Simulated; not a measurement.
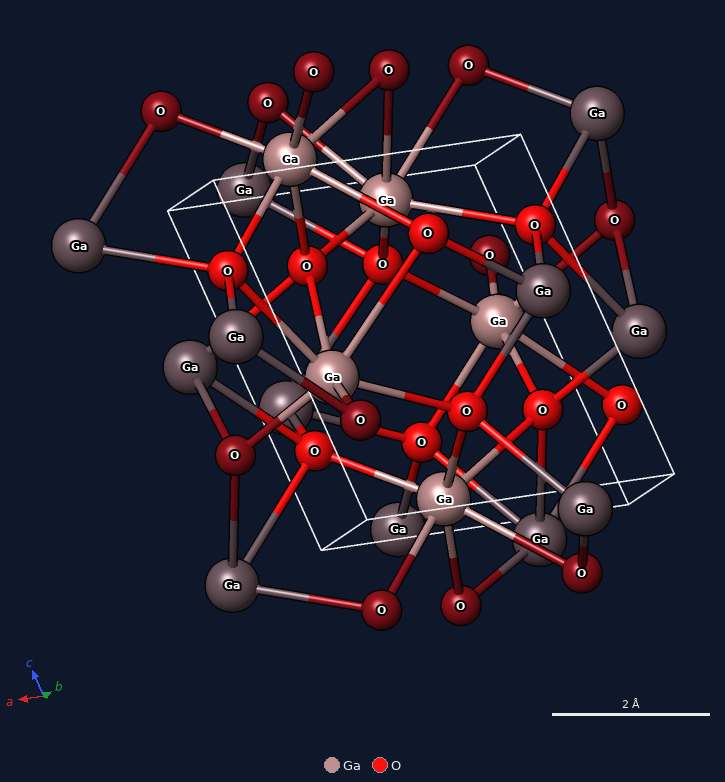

**Figure 1.** The input geometry (ball-and-stick view of the cell of the calculation, set on other vectors, seen at an oblique angle; neighbours outside the cell are drawn fainter). An atom can appear more than once, as a periodic image.

**Run report: Ga₂O₃, single-point calculation**

- system: Ga₂O₃ (P1, 10 atoms in the cell)
- method: DFT r2SCAN, scalar-relativistic, plane waves, PAW, no spin polarisation

The structure derives from an entry of the Crystallography Open Database. It belongs to a series of runs on one base structure; here: all O atoms moved 0.2 A in one direction. Figures and captions count atoms from 1; the log counts them from 0 in places.

**Input file**
```yaml
crystal:
  lattice:
    - [2.4923023535, 1.4389314347, 4.4806666158]
    - [-2.4923023535, 1.4389314347, 4.4806666158]
    - [0.0, -2.8778628693, 4.4806666158]
  atoms:
    - { symbol: Ga, position: [0.329100062, 0.3673651725, 0.3538991495] }
    - { symbol: Ga, position: [0.1182953654, 0.1565604759, 0.1430944529] }
    - { symbol: Ga, position: [0.6182953654, 0.6565604759, 0.6430944529] }
    - { symbol: Ga, position: [0.829100062, 0.8673651725, 0.8538991495] }
    - { symbol: O, position: [0.5711611027, 0.9383985386, 0.2510021325] }
    - { symbol: O, position: [0.2675348575, 0.545651029, 0.9473758873] }
    - { symbol: O, position: [0.9639086123, 0.2420247838, 0.5546283777] }
    - { symbol: O, position: [0.4639086123, 0.045651029, 0.7510021325] }
    - { symbol: O, position: [0.7675348575, 0.4383985386, 0.0546283777] }
    - { symbol: O, position: [0.0711611027, 0.7420247838, 0.4473758873] }
basis:
  ecutwfc: 500
kpoints:
  mp_grid: { grid: [6, 6, 6] }
hamiltonian:
  xc: r2scan
scf:
  occupations: { method: gaussian, width: 0.05 }
output:
  forces: true
  stress: true
  eigenvalues: true
```

Launched with:
```bash
dft run input.yaml --threads 2 --pin off --max-ram 5120MiB --backend cpu --events-out ev --progress --plain --runs-dir out
```

**What the program printed**
```
Engine: dft, x86_64-unknown-linux-gnu
Pseudopotentials: kind: paw
Pseudopotential: Ga, paw, valence charge 13, recommended cutoff 500 eV (meta_gga), Ga.paw
Pseudopotential: O, paw, valence charge 6, recommended cutoff 500 eV (meta_gga), O.paw
Functional definition: r2SCAN
  parameter k0 = 0.174
  parameter k1 = 0.065
  parameter a1 = 4.9479
  exchange = r2scan_x(k0 = k0, k1 = k1, a1 = a1)
  correlation = r2scan_c
Crystal: 10 atoms, lattice volume = 96.413 Å³
Basis set: ecut = 500 eV, 2429 PW (Γ), exchange–correlation on 160×160×160 points (64 copies of the dense FFT grid, shifted against one another)
Bands: 54, of which v1, the nominal top of the filled ones, is band 44 counted from 1 (43 counted from 0)
Symmetry: 1 space group operations
Space group: P1 (ITA 1), of the structure as read, at distance tolerance 4.6e-5 Å
k-points: 112 of 216 (time reversal used)
Non-local potential: Ga, projectors of the file, l = 0: 2, l = 1: 2, l = 2: 3, l = 3: 1
Non-local potential: O, projectors of the file, l = 0: 2, l = 1: 2, l = 2: 1
PAW form: soft (Blöchl's): semilocal exchange-correlation on the pseudo side does not see the compensation charge
PAW frozen core: Ga, regenerated for the run's functional (the file was generated under x = pbe(κ = 0.804, μ = 0.2195149727645171), c = pbe(β = 0.06672455060314922))
PAW frozen core: O, regenerated for the run's functional (the file was generated under x = pbe(κ = 0.804, μ = 0.2195149727645171), c = pbe(β = 0.06672455060314922))
PAW one-centre angular grid: Ga, 590 points (default); XC on 160 Gauss nodes
PAW one-centre angular grid: O, 302 points (default); XC on 160 Gauss nodes
Initial density: superposition of atomic densities (neutral atoms: chi_scale 0, normalization atom), corrected by the library's trained network
Initial wavefunctions: pseudopotential atomic-orbital guess
Functional: x = r2scan, c = r2scan; τ floored in thin density (d = 2e-4 eV/Å³)
SCF iter   1: F=—  HF=-18576.676981 eV  |F-HF|=—  |Δ(HF+E_count)|=         —  Δρ=1.47e-2  dr2=9.56e-2  dr2_τ=4.18e-1  ethr=1.77e-3  ⟨swp⟩=5.9  Hψ=22420  notcnv=0  defer=79
preconditioner: auto → Resta (q_TF=auto, 2.687 Å⁻¹)  ε∞=4.3  [insulator: Δε(μ)=3.465 eV  Ē_g=19.395 eV  σ=0.050 eV  W_gap=1.00  n_scr=26 (ndim 8)  ℏωp=35.5 eV  f_vac=0.015  D(μ)=0.00/eV (n_scr^D=0)  ε∞_Penn≈4.3]
SCF iter   2: F=—  HF=-18576.876838 eV  |F-HF|=—  |Δ(HF+E_count)|=   2.00e-1  Δρ=7.46e-3  dr2=3.04e-2  dr2_τ=1.10e-3  ethr=1.09e-4  ⟨swp⟩=2.2  Hψ=12624  notcnv=0  defer=516
SCF iter   3: F=—  HF=-18576.876461 eV  |F-HF|=—  |Δ(HF+E_count)|=   3.76e-4  Δρ=3.79e-3  dr2=4.52e-3  dr2_τ=6.35e-4  ethr=3.46e-5  ⟨swp⟩=3.0  Hψ=10969  notcnv=0  defer=292
automatic band count: iteration 3 solves 52 bands in place of 54: the levels show a gap, and the empty bands left out lie too high to hold charge; the band table lists the bands solved (type scf.n_extra_bands for more)
SCF iter   4: F=—  HF=-18576.875877 eV  |F-HF|=—  |Δ(HF+E_count)|=   5.84e-4  Δρ=6.19e-4  dr2=1.96e-4  dr2_τ=6.12e-5  ethr=5.14e-6  ⟨swp⟩=3.0  Hψ=12580  notcnv=0  defer=292
SCF iter   5: F=—  HF=-18576.875945 eV  |F-HF|=—  |Δ(HF+E_count)|=   6.76e-5  Δρ=1.49e-4  dr2=1.01e-5  dr2_τ=1.52e-6  ethr=2.23e-7  ⟨swp⟩=2.0  Hψ=10463  notcnv=0  defer=292
SCF iter   6: F=—  HF=-18576.875960 eV  |F-HF|=—  |Δ(HF+E_count)|=   1.47e-5  Δρ=2.28e-5  dr2=3.84e-7  dr2_τ=3.30e-8  ethr=1.15e-8  ⟨swp⟩=2.0  Hψ=10460  notcnv=0  defer=292
SCF iter   7: F=—  HF=-18576.875960 eV  |F-HF|=—  |Δ(HF+E_count)|=   1.81e-8  Δρ=1.18e-5  dr2=1.03e-7  dr2_τ=8.42e-9  ethr=1.14e-10  ⟨swp⟩=10.5  Hψ=28235  notcnv=0
SCF iter   8: F=-18576.875960 eV  HF=-18576.875960 eV  |F-HF|=1.40e-8  |Δ(HF+E_count)|=   2.66e-8  Δρ=4.95e-6  dr2=2.21e-8  dr2_τ=7.00e-10  ethr=1.14e-10  ⟨swp⟩=4.0  Hψ=20713  notcnv=0
SCF 1 converged in 8 iterations: F = -18576.875960 eV  dr2 = 2.21e-8
  greatest PAW one-centre occupation: 0.997 electrons in one spin orbital (limit 2), on the Ga atom at site 0 (counted from 0), in its partial waves of l = 2
SCF converged after 8 iterations
Free energy (F): -18576.875960 eV
Harris-Foulkes:  -18576.875960 eV  (|F-HF|=1.40e-8)
Internal energy: -18576.875960 eV  (E = F + TS)
E sigma→0 (E₀):  -18576.875960 eV
Fermi energy:    10.599419 eV
--- Per-component energies (eV) ---
  E_band       = -50.108594
  E_kinetic    = 1531.041726
  E_local      = -8572.620021  (includes V_loc(G=0)·N_el)
  E_nonlocal   = 2032.525916
  E_hartree    = 3885.561484
  E_xc         = -685.727701
  E_vxc        = -865.080633  (∫ρ·V_xc dr)
  E_paw        = -9020.708974  (= ΣΔE_a)
  E_vpaw       = -1998.366609  (= ΣTr[D̂ρ^β])
  E_aug_tail   = 0.005965  (compensation charges beyond the density's cutoff)
  E_vtau       = 51.257741  (kinetic-family band-sum trace: ∫τ·v_τ [+ j·A + Jᵃ·Aᵃ] dr)
  E_ewald      = -7744.150431
  E_core_change = -2.803925  (= ΣΔE_core)
  E_smearing   = -0.000000  (= −TS)
  E_closure    = 0.000000  (closes the sum)
  Σ components = -18576.875960   (vs F -18576.875960, Δ=0.00e0)
--- Forces (eV/Å), atoms counted from 1 ---
  atom   1  Ga     1.68835776     0.47725778     0.70930628
  atom   2  Ga     2.89419706    -0.14732939     1.07655900
  atom   3  Ga     1.60879964     0.64311493     0.86477021
  atom   4  Ga     1.55588210     0.18552849     0.92260715
  atom   5  O     -0.70618057     0.43511737    -0.22902636
  atom   6  O     -1.13132268    -0.95324425    -1.03105768
  atom   7  O     -0.83586907    -0.48493309    -0.46283803
  atom   8  O     -1.34356225    -0.04576453    -0.83795396
  atom   9  O     -2.74870115    -0.16726848    -1.35327064
  atom  10  O     -0.98169687     0.05751180     0.34089143
  max |Σ_I F_I| component: 9.61e-5 eV/Å
--- Stress (GPa, compression-positive) ---
        7.325829      -0.386956       4.481598
       -0.386955       4.096790       0.248347
        4.481597       0.248346       4.752268
  P = ⅓ Tr σ = 5.3916 GPa (53.916 kbar)
--- Band table (eV; the first three rows and the last of 112) ---
  k-point 0: bands = ["-11.1920", "-9.3852", "-9.3689", "-9.2742", "-9.1932", "-9.0617", "-4.2731", "-4.2118", "-4.1777", "-4.1661", "-4.0797", "-4.0243", "-4.0185", "-3.9986", "-3.9553", "-3.9320", "-3.9068", "-3.8963", "-3.8163", "-3.8041", "-3.7926", "-3.7845", "-3.6162", "-3.5826", "-2.9894", "-2.9676", "1.6072", "2.2821", "3.3951", "3.5705", "4.3627", "5.0319", "5.1241", "5.2502", "5.4542", "7.6999", "7.7545", "8.0310", "8.2141", "8.4194", "8.4318", "8.5872", "8.6212", "8.7183", "12.3375", "16.2565", "16.4633", "18.4685", "19.7775", "19.9351", "20.1601", "20.4935"]
  k-point 1: bands = ["-11.0713", "-9.4624", "-9.3774", "-9.3211", "-9.2053", "-9.0819", "-4.2852", "-4.1929", "-4.1656", "-4.1523", "-4.0852", "-4.0351", "-4.0185", "-3.9902", "-3.9735", "-3.9349", "-3.9102", "-3.8838", "-3.8199", "-3.8046", "-3.7897", "-3.7453", "-3.6490", "-3.5617", "-3.0956", "-3.0155", "1.7473", "2.2009", "3.2373", "3.9009", "4.1869", "4.9298", "5.4912", "5.8582", "6.0685", "7.0056", "7.6100", "7.7817", "8.0303", "8.1136", "8.2664", "8.3972", "8.6502", "8.7879", "13.1443", "16.1647", "16.7983", "18.1009", "19.0497", "19.5038", "20.4698", "20.8250"]
  k-point 2: bands = ["-10.7361", "-9.7801", "-9.3967", "-9.3609", "-9.2243", "-9.1129", "-4.2600", "-4.1833", "-4.1513", "-4.1200", "-4.0915", "-4.0509", "-4.0400", "-4.0050", "-3.9803", "-3.9512", "-3.8947", "-3.8723", "-3.8413", "-3.8017", "-3.7954", "-3.7199", "-3.6000", "-3.5274", "-3.3001", "-3.1412", "1.9744", "2.4431", "2.8492", "4.0884", "4.6787", "5.3658", "5.6511", "6.2137", "6.6823", "6.7633", "7.1159", "7.1591", "7.7121", "7.9139", "7.9946", "8.2095", "8.5775", "8.7826", "14.6366", "16.0566", "16.7311", "17.3042", "18.9220", "19.1749", "20.3384", "21.1418"]
  k-point 111: bands = ["-10.3633", "-10.3430", "-9.3554", "-9.3060", "-9.1680", "-9.1561", "-4.2169", "-4.2106", "-4.1651", "-4.1566", "-4.1214", "-4.1165", "-4.0076", "-4.0019", "-3.9914", "-3.9821", "-3.8454", "-3.8363", "-3.8256", "-3.8193", "-3.7531", "-3.7496", "-3.3956", "-3.3807", "-3.3612", "-3.3537", "2.6279", "2.6341", "4.2710", "4.2913", "4.8014", "4.9004", "4.9364", "5.0056", "6.2683", "6.2782", "7.2171", "7.2322", "7.3198", "7.3422", "8.4060", "8.4098", "8.6056", "8.6092", "15.3970", "15.4002", "17.4464", "17.4479", "19.0228", "19.0419", "21.0323", "21.0674"]
```

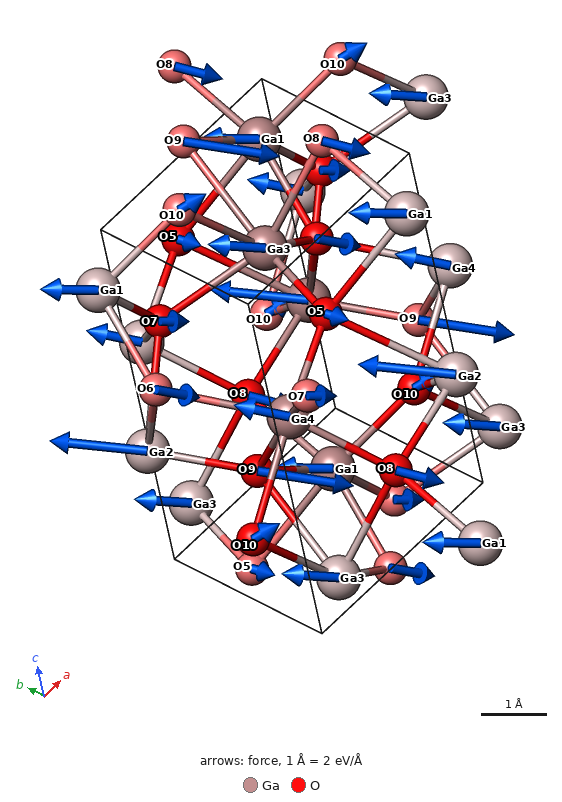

**Figure 2.** Forces on the atoms as blue arrows (ball-and-stick view of the cell of the calculation, set on other vectors, seen slightly off an axis; neighbours outside the cell are drawn fainter; atoms are numbered from 1 in the order of the input). The largest act on Ga2 (3.09 eV/Å); O9 (3.07 eV/Å); Ga3 (1.94 eV/Å); Ga1 (1.89 eV/Å), among others. The geometry is not a stationary point of this energy.

**Results in brief**

| quantity | value |
| --- | --- |
| outcome | converged |
| space group (tolerance 0.01 Å) | P1 (1) |
| electrons treated | 88 |
| free energy | −18576.8760 eV |
| Fermi energy | 10.599 eV |
| gap on the k-point mesh | 3.48 eV |
| pressure | 5.39 GPa |
| largest force (length of the vector) | 3.091 eV/Å |
| hardware | 2 threads of Intel Xeon @ 2.70GHz, 189 GiB of memory available, shared host |
| wall time | 64 s (CPU time 2 min) |
| peak memory | 0.93 GiB |

**Remarks**

The cell is under a pressure of 5.4 GPa at this level, so it is not at its volume of zero pressure.
